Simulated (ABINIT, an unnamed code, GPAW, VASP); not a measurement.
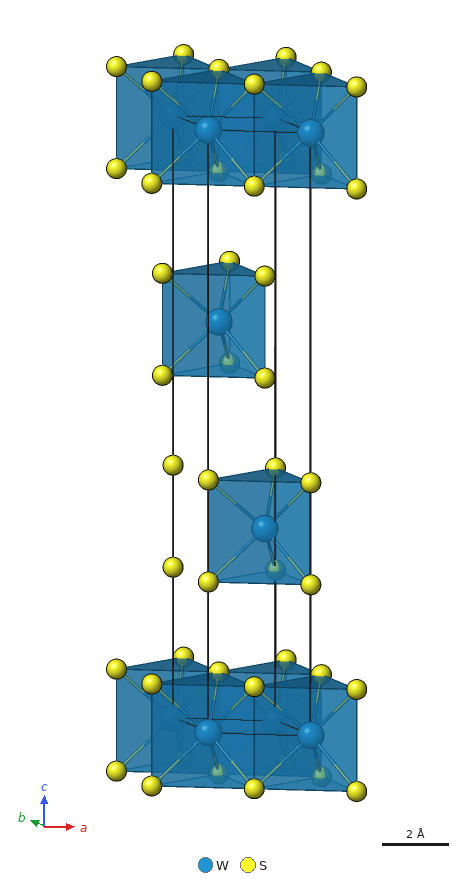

WS₂, space group R3m (No. 160), a = 3.158 Å, b = 3.158 Å, c = 18.490 Å, α = 90.00°, β = 90.00°, γ = 120.00° (17.74 Å³/atom). An orthographic polyhedral view of the structure, slightly off an axis. The conventional unit cell is drawn as a box. Some neighbours outside the box are added. The cell is a structure as deposited in the Crystallography Open Database. Other forms of this composition are known.

The cell was scaled uniformly, at fixed shape and fractional positions, in five programs or potential sets. Alike in all runs: functional PBE; k mesh 10 × 10 × 10 on the run's cell of 3 atoms; occupations fermi-dirac, width 0.05 eV; no spin polarisation; no spin-orbit coupling.

Energies from unnamed-code LAPW (all-electron):

| volume (Å³/atom) | E − E(lowest point) (meV/atom) |
| --- | --- |
| 16.679 | 76.30 |
| 17.034 | 43.75 |
| 17.389 | 20.81 |
| 17.744 | 6.51 |
| 18.099 | 0.00 |
| 18.454 | 0.50 |
| 18.809 | 7.32 |

Q: What equilibrium volume and bulk modulus do these points give?

A: V0 = 18.25 Å³/atom, B0 = 156 GPa and B0′ = 4.3. V0 lies 2.8 % above the volume of the cell as given.

The same fit in all programs:

| program | V0 (Å³/atom) | B0 (GPa) | B0′ |
| --- | --- | --- | --- |
| unnamed-code LAPW (all-electron) | 18.25 | 156 | 4.3 |
| VASP (PBE potentials, release 64 W_sv, S) | 18.24 | 156 | 4.3 |
| GPAW (PAW data 1.2.1) | 18.25 | 157 | 4.4 |
| ABINIT (JTH PAW PBE v2.0) | ? | ? | ? |
| unnamed code (unnamed-code PAW soft_1) | 18.24 | 156 | 4.4 |

Q: Estimate the row of ABINIT (JTH PAW PBE v2.0).

A: V0 = 18.27 Å³/atom, B0 = 157 GPa and B0′ = 4.3. The other rows span 18.24 to 18.25 Å³/atom and 156 to 157 GPa.

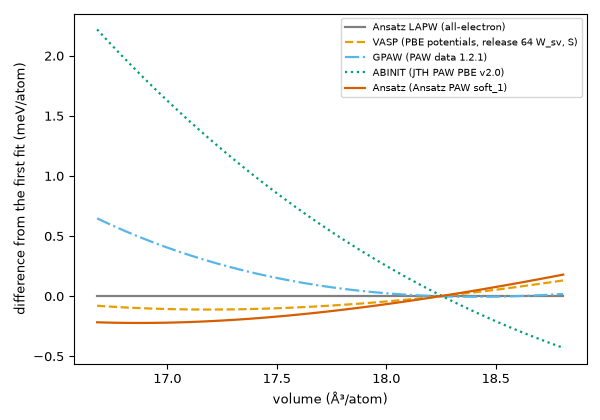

Each fitted curve, counted from its own minimum, less that of unnamed-code LAPW (all-electron). With one functional throughout, the spread comes from potentials, basis sets and numerical settings; B0′ is uncertain by a few tenths over so narrow a range.

Caveat: the cell was scaled at fixed shape and fractional positions, which overstates the stiffness of a crystal with free parameters, most of all of layers and chains.

Wall time of the runs with 3 atoms in the input: PBE equation of state in the unnamed code (2 runs), 40 s to 5.4 min each on 1 to 2 threads. They ran on Intel Xeon processors. The times give a sense of scale. The hosts were shared, and the unnamed code was a development build.
